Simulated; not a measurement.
**Al24N25 (cell with a defect): density, localisation and related maps**

Al24N25 (cell with a defect), 49 atoms, a = 8.02 Å, b = 8.02 Å, c = 8.02 Å, α = 85.02°, β = 85.02°, γ = 85.02°.

Spin-polarised.

Theory: DFT PBE, scalar-relativistic, plane waves, PAW.

The density is the valence pseudo-density of a PAW calculation; it isn't the true density close to the nuclei.

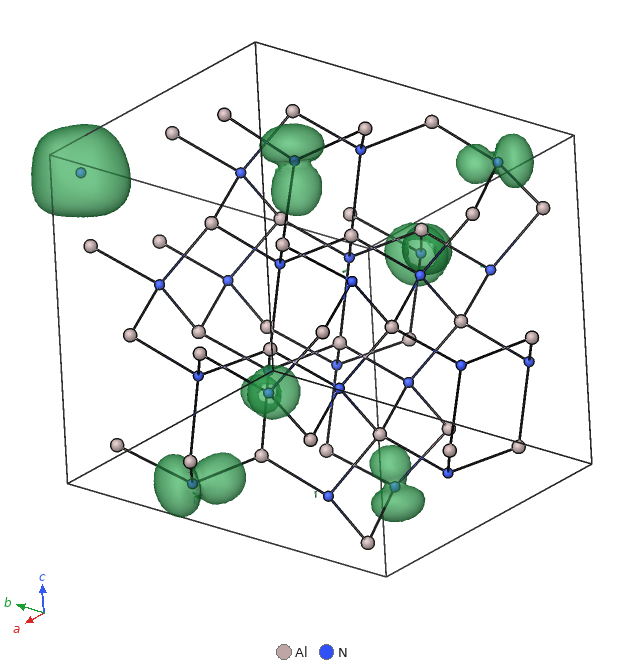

Figure 1. Isosurface of the spin density at +0.04 e/Å³ (green), seen at an oblique angle. Sticks mark near contacts.

**Which atoms carry the moments, and with what signs?**

The largest spin moments sit on N: +1.3 μB in one cell of 49 atoms, with smaller moments on other sites: N (up to +0.19 μB): with much of the spin spread outside that site. The cell of the calculation (49 atoms) carries 3.0 μB of net spin moment.

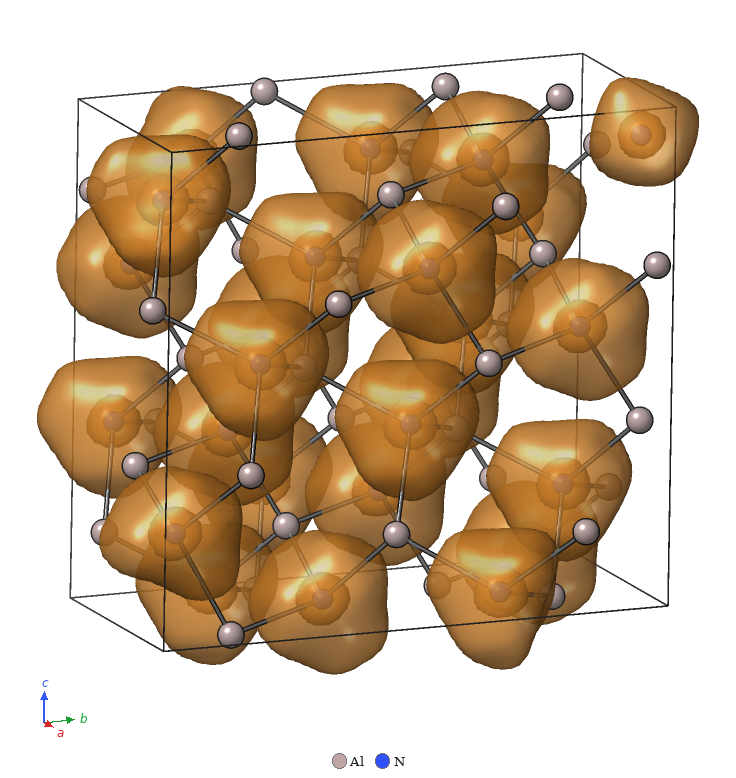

Figure 2. Isosurface of the electron localisation function at 0.65 (orange), seen slightly off an axis. Only the valence region is drawn (cores and ρ < 0.01 e/Å³ removed). Sticks mark near contacts.

**Where are the electrons localised?**

At this value the surface marks out 25 regions on N in which the atom's valence shell and bonds are merged, counted in one cell of 49 atoms. Any copies at cell faces, edges or corners count once.


Al–N (1.87 Å): the ELF peaks at about 0.90 in the valence shell of N, 0.8 Å from its nucleus, and is about 0.85 at the midpoint. Al–N (1.91 Å): the ELF peaks at about 0.90 between the atoms: a polar covalent bond.

**Does the calculation make it a metal, or give it a gap?**

It is gapped, with a Kohn–Sham gap of 1.1 eV on the k-point mesh (the band edges may lie off the mesh, which would make the gap smaller).

Cost: a run of the PBE relaxation behind this (49 atoms in its input) needed 99 s (wall time) on 4 threads of Arm Neoverse V1, with a peak memory of 1.8 GiB. Launch command: `dft run input.yaml --threads 4 --pin off --max-ram 8192MiB --backend cpu --events-out ev --progress --plain --runs-dir out`. The host was shared, so the time is rough. The program was a development build.
